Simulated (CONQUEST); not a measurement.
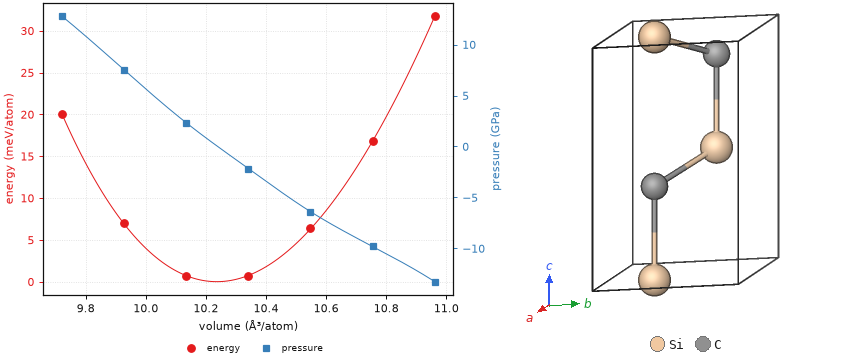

The plot gives the computed energy and pressure against volume for SiC, space group P6_3mc (No. 186). The conventional cell is drawn beside the plot.

Cell as given: a = 3.076 Å, b = 5.048 Å, c = 5.328 Å, α = 90.00°, β = 90.00°, γ = 90.00°; 8 atoms.

Method: DFT in numerical atomic orbitals with pseudopotentials, no spin polarisation; energies at scaled volumes of the given cell, shape and fractions fixed, counted from the fit's minimum, third-order Birch-Murnaghan fit (CONQUEST 1.3). Level: LDA.

k mesh 7×5×4; occupations Fermi–Dirac; smearing width 0.05 eV; potentials PseudoDojo NC LDA; program settings basis DZP, grid points 32,48,60.

The numbers behind the figure:

```tsv
volume (Å³/atom)	energy (meV/atom)	pressure (GPa)
9.72	20.03	12.79
9.93	6.98	7.52
10.13	0.68	2.33
10.34	0.69	-2.16
10.55	6.36	-6.39
10.75	16.83	-9.81
10.96	31.75	-13.26
```

Limits of the calculation: the atomic fractions, and in a volume scan the shape, are frozen while scaling, which makes layered, chain and framework solids too stiff.

The LDA equation of state behind this took 9.1 min (wall time) on one thread of Intel Xeon 6975P-C (Granite Rapids). The host was shared with other jobs, which can slow a run.
